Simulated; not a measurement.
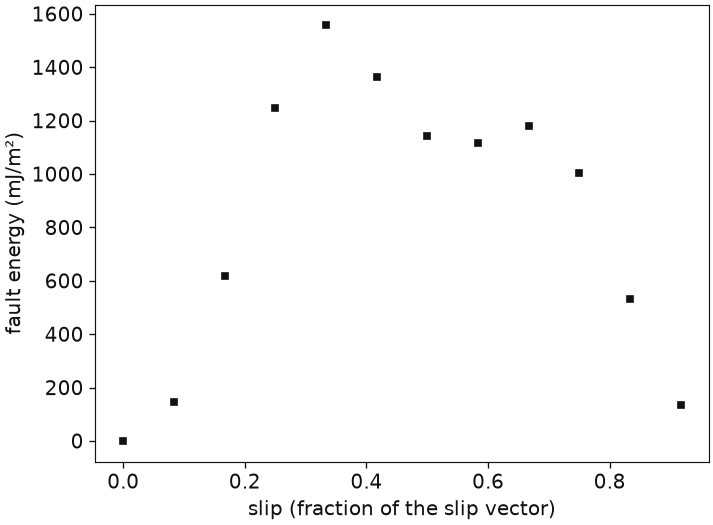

The figure shows the fault energy against slip for InGaP₂, space group R3m (No. 160).

The given structure:
```yaml
crystal:
  lattice:
    - [-2.02737, -3.51151, 0.00000]
    - [2.02737, -3.51151, 0.00000]
    - [0.00000, 0.00000, 19.90303]
  atoms:
    - { symbol: In, position: [0.00000, 0.00000, 0.26850] }
    - { symbol: In, position: [0.33333, 0.33333, 0.60183] }
    - { symbol: In, position: [0.66667, 0.66667, 0.93516] }
    - { symbol: Ga, position: [0.00000, 0.00000, 0.76847] }
    - { symbol: Ga, position: [0.33333, 0.33333, 0.10180] }
    - { symbol: Ga, position: [0.66667, 0.66667, 0.43514] }
    - { symbol: P, position: [0.00000, 0.00000, 0.88782] }
    - { symbol: P, position: [0.33333, 0.33333, 0.22116] }
    - { symbol: P, position: [0.66667, 0.66667, 0.55449] }
    - { symbol: P, position: [0.00000, 0.00000, 0.39821] }
    - { symbol: P, position: [0.33333, 0.33333, 0.73154] }
    - { symbol: P, position: [0.66667, 0.66667, 0.06487] }
```

Method: rigid slide of a crystal across a plane by tilting cell vector c, one fault a cell, unrelaxed, by plane-wave density functional theory with PAW datasets, free energies less that of the undisturbed cell; scalar-relativistic. Level: r2SCAN, no spin polarisation.

wave cutoff 500 eV; k mesh 8×8×2; occupations Gaussian; smearing width 0.05 eV; k shift (0, 0, 0) (mesh steps); start as given; height of the cut 0 (fraction of cell vector c); slip vector (1, 1) (multiples of cell vectors a and b).

**How high is the barrier to slip, and is there a metastable fault?**

The highest fault energy among the points, a lower bound to the barrier to rigid slip along this vector, is 1560 mJ/m² at slip 0.333; a local minimum of 1120 mJ/m² at slip 0.583 lies on this line, which needn't make it a metastable fault.

**What does the calculation give for the spacing at cut?**

2.58 Å.

Limits of the calculation: reference crystal is not relaxed.

Run times: 12 of the runs behind this (r2SCAN single point; inputs of 12 atoms) took 28 to 82 s of wall time each (median 61 s), on 2 threads of virtual AMD Turin (Zen 5). Launch command: `dft run input.yaml --threads 2 --pin off --max-ram 5120MiB --backend cpu --events-out ev --progress --plain --runs-dir out`. The hosts were shared, and the program was a development build.
